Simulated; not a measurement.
Take the following structure.

```
CELL_PARAMETERS angstrom
4.24671 0.00000 0.00000
0.00000 4.24671 0.00000
0.00000 0.00000 14.91409
ATOMIC_POSITIONS crystal
Al 0.00000 0.00000 0.16551
Al 0.50000 0.00000 0.91551
Ce 0.50000 0.50000 0.08212
Ce 0.00000 0.50000 0.83212
Ge 0.00000 0.00000 0.99997
Ge 0.00000 0.50000 0.24997
Al 0.50000 0.50000 0.66551
Al 0.00000 0.50000 0.41551
Ce 0.00000 0.00000 0.58212
Ce 0.50000 0.00000 0.33212
Ge 0.50000 0.50000 0.49997
Ge 0.50000 0.00000 0.74997
```

Q: What would you see if this were drawn?

A: The solid is CeAlGe. Its lattice is body-centred tetragonal, its space group I4_1md (No. 109). Content of the cell: 4 Ce, 4 Al, 4 Ge (Z = 4). The neighbours of Al are six Ce and three Ge (3.25 to 3.27 Å to Ce, 2.47 Å to Ge). Ce bonds to six Al and six Ge (3.25 to 3.27 Å to Al, 3.24 to 3.28 Å to Ge). Each Ge atom is coordinated by six Ce and three Al (3.24 to 3.28 Å to Ce, 2.47 Å to Al). The bonds build a three-dimensional framework.

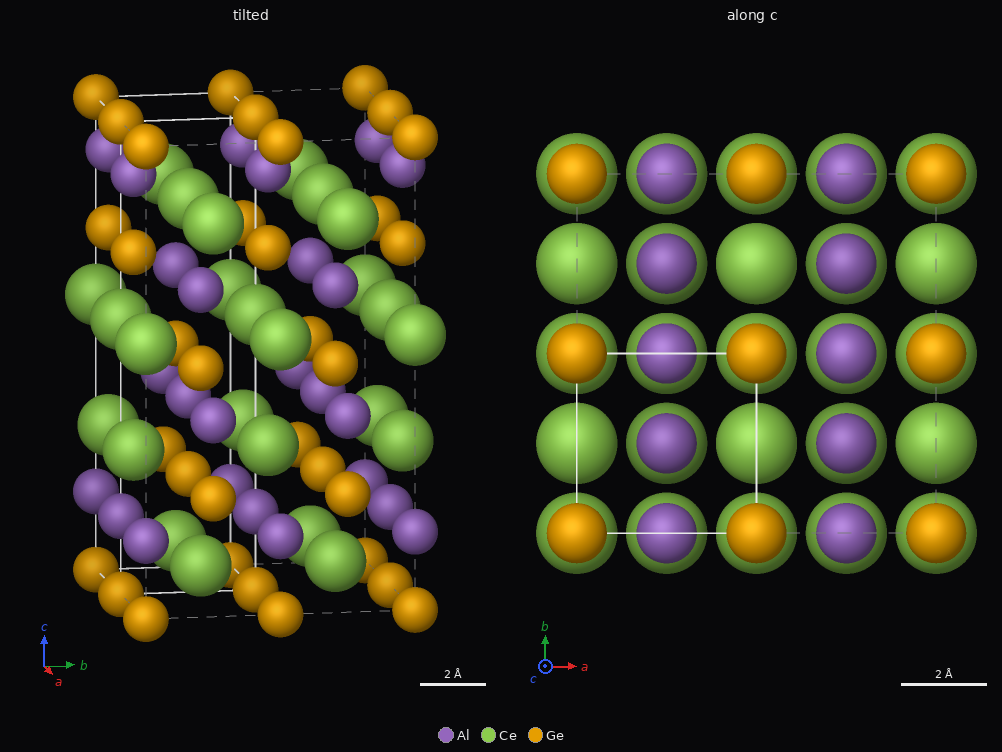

Structure drawing (spheres-only), viewed slightly off an axis and along the c axis. A block of 2×2×1 cells is shown, with one conventional unit cell in solid outline. Colours: cerium green, aluminium purple, germanium orange.

It goes back to a structure listed in the Materials Project. The geometry comes from a coarse first relaxation with the program, DFT PBE, scalar-relativistic, plane waves, PAW.

The PBE cell relaxation behind this (6 atoms in its input) took 58 s of wall time on 4 threads of Arm Neoverse V2, with a peak memory of 0.69 GiB. The command was `dft run input.yaml --threads 4 --pin off --max-ram 7168MiB --backend cpu --events-out ev --progress --plain --runs-dir out`. The host was shared with other jobs. The program was a development build.
